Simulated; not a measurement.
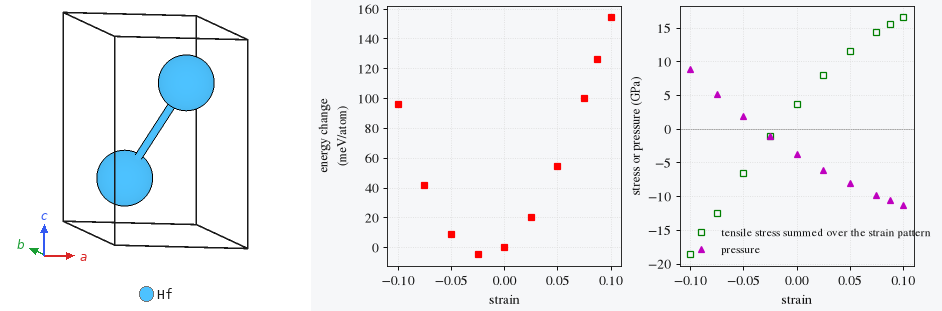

The figure shows the energy change, tensile stress summed over the strain pattern and pressure against strain for Hf, space group P6_3/mmc (No. 194). The cell is drawn beside the plot.

Starting cell:
```xyz
2
Lattice="3.1967 0.0000 0.0000 -1.5983 2.7684 0.0000 0.0000 0.0000 5.0578" Properties=species:S:1:pos:R:3 pbc="T T T"
Hf    0.0000    1.8456    1.2645
Hf    1.5983    0.9228    3.7934
```

Computed with an electronic-structure code: homogeneous strain of a crystal along one Voigt pattern with engineering shear, fractional coordinates fixed, by plane-wave density functional theory with PAW datasets, free energies less that of the undisturbed cell, pressure positive in compression; scalar-relativistic. Level: PBEsol, no spin polarisation.

wave cutoff 420 eV; k mesh 18×18×10; occupations Gaussian; smearing width 0.15 eV; k shift (0, 0, 0) (mesh steps); start as given; strain pattern (0, 1, 0, 0, 0, 0) (xx yy zz yz xz xy with engineering shear).

Is the starting structure at a minimum along this coordinate?

Answer. No: the energy falls towards negative values, so the start isn't a stationary minimum along this path.

Where does the curve of the energy change have its lowest point?

Answer. The lowest computed point is at strain −0.0250 (−5 meV/atom), in a single well.

Keep in mind: reference crystal is not relaxed.

The computed values:

```tsv
strain	energy change (meV/atom)	tensile stress summed over the strain pattern (GPa)	pressure (GPa)
-0.1000	96	-18.6	8.8
-0.0750	42	-12.5	5.2
-0.0500	9	-6.6	1.8
-0.0250	-5	-1.1	-1.1
0.0000	0	3.7	-3.8
0.0250	21	7.9	-6.1
0.0500	55	11.5	-8.1
0.0750	100	14.4	-9.9
0.0875	126	15.5	-10.6
0.1000	154	16.5	-11.4
```

Time and hardware: 10 of the runs behind this (PBEsol single point; inputs of 2 atoms) needed 12 to 41 s of wall time each (median 27 s), on one thread of Arm Neoverse V2. Launch command: `dft run input.yaml --threads 1 --pin off --max-ram 2560MiB --backend cpu --events-out ev --progress --plain --runs-dir out`. The hosts were shared, and the program was a development build.
